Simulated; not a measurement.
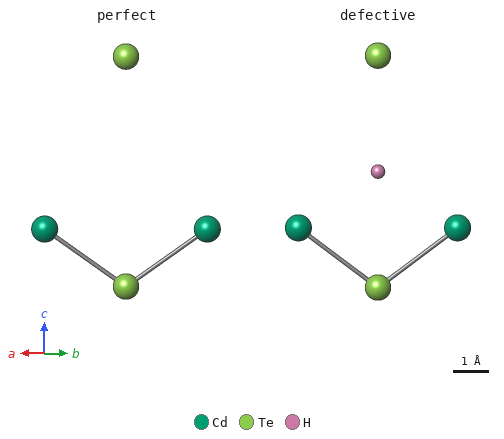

Left: perfect CdTe. Right: the same region with one point defect, after relaxing the atoms in a supercell of 32 sites. The picture is a ball-and-stick view of the atoms within 5.4 Å of one point, in a slice 3.4 Å thick across the line of sight, seen along [110].

Theory: DFT PBE, scalar-relativistic, plane waves, PAW. Set-up: plane-wave cutoff 420 eV; k-point mesh 2 × 2 × 2; occupations gaussian; smearing width 0.01 eV; mesh shifted by (0.5, 0.5, 0.5); collinear spin. The cell is small and the k-mesh coarse, so the numbers are rough. The axes drawn are those of the host's conventional cell.

Which defect is it?

Answer. An extra hydrogen atom is put between the host's atoms (an interstitial).

The charge state of the cell is 0.

How does the lattice respond?

Answer. The H atom starts with 4 Cd at 2.87 Å, 6 Te at 3.31 Å around its place and ends with 4 Cd at 2.81 Å, 6 Te at 3.34 Å. Of the host's atoms, a cadmium atom moves furthest from its site, by 0.06 Å. The cell's net moment is 1.00 μB. Relaxing the atoms from the host's sites lowers the energy by 0.01 eV. At a tolerance of 0.02 Å the relaxed supercell has space group I-43m.

Wall times, where recorded: PBE single point (32 atoms), 12 s; PBE relaxation (33 atoms), 1.9 min. They ran on 4 threads of Intel Xeon 6975P-C (Granite Rapids). Launch command: `dft run input.yaml --threads 4 --pin off --max-ram 10240MiB --backend cpu --events-out ev --progress --plain --runs-dir out`. This isn't a like-for-like benchmark. The machines were shared, and the program was a development build.
